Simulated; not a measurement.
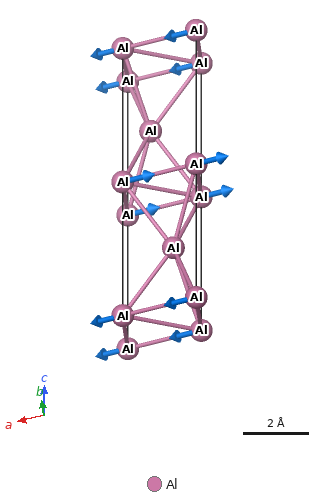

The lowest optical mode of crystalline Al relaxed at 11 GPa, space group P6₃/mmc (No. 194), at the zone centre. The blue arrows give the relative displacements of the atoms. The picture is a ball-and-stick view of the cell of the calculation, seen from a free direction.

Method: DFT LDA, scalar-relativistic, plane waves, PAW.

Input
```yaml
crystal:
  lattice:
    - [2.7200318425, 0.0, 0.0]
    - [-1.3600159213, 2.3556166747, 0.0]
    - [0.0, 0.0, 8.9257406794]
  atoms:
    - { symbol: Al, position: [0.0, 0.0, 0.0] }
    - { symbol: Al, position: [0.3333333333, 0.6666666667, 0.25] }
    - { symbol: Al, position: [0.0, 0.0, 0.5] }
    - { symbol: Al, position: [0.6666666667, 0.3333333333, 0.75] }
basis:
  ecutwfc: 420
kpoints:
  mp_grid: { grid: [18, 18, 6] }
hamiltonian:
  xc: lda
scf:
  occupations: { method: fermi_dirac, width: 0.15 }
output:
  eigenvalues: true
phonons:
  method: dfpt
  eigenvectors: true
```

Run as
```bash
dft run input.yaml --threads 1 --pin off --max-ram 3072MiB --backend cpu --events-out ev --progress --plain --runs-dir out
```

The frequencies depend somewhat on the k-mesh and the smearing.

Is this crystal at a minimum with respect to the drawn distortion?

Yes: this softest mode has a real frequency, and so have all others here. That speaks for this wave vector alone: the rest of the zone isn't judged here. This is the E₂u mode (doubly degenerate; one member of the set is drawn) at 3.27 THz, the lowest optical level, silent by symmetry (neither infrared- nor Raman-active). The Al (2c) atoms stay at rest; atoms of one kind move against one another, with no net shift of their sublattice.

The LDA phonon run behind this took 2.7 min on one thread of Intel Xeon Platinum 8259CL (Skylake/Cascade Lake), with a peak memory of 1.4 GiB. The host was shared with other jobs. The program was a development build.
